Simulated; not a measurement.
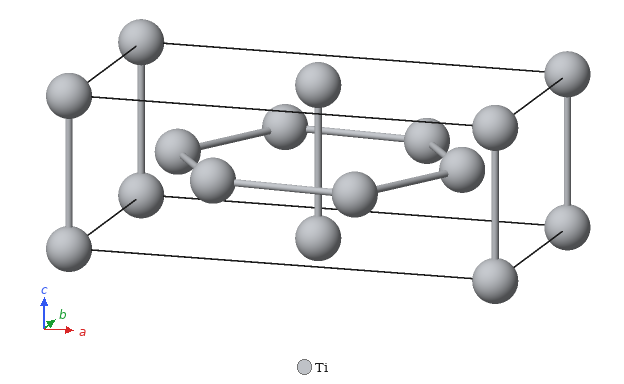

Figure: ball-and-stick view slightly off an axis. One conventional unit cell is framed, with atoms on its boundary repeated.

The lattice constants are a = 8.019 Å, b = 4.662 Å, c = 2.832 Å, α = 90.00°, β = 90.68°, γ = 90.00°.

Q: How many atoms does the cell contain?

A: 6 (titanium), counting shared atoms by their share.

Q: What kind of lattice is this?

A: Base-centred monoclinic.

Q: Which of the 230 space groups is it?

A: Cm (No. 8), with Ti on 2a, Ti on 2a and Ti on 2a.

Origin of the cell: a structure listed in the Materials Project. The cell was then strained or its atoms displaced on purpose. A calculation with the program used it as input.

The PBE single point behind this (3 atoms in its input) took 77 s of wall time on one thread of Arm Neoverse N1. The host was shared, and the program was a development build.
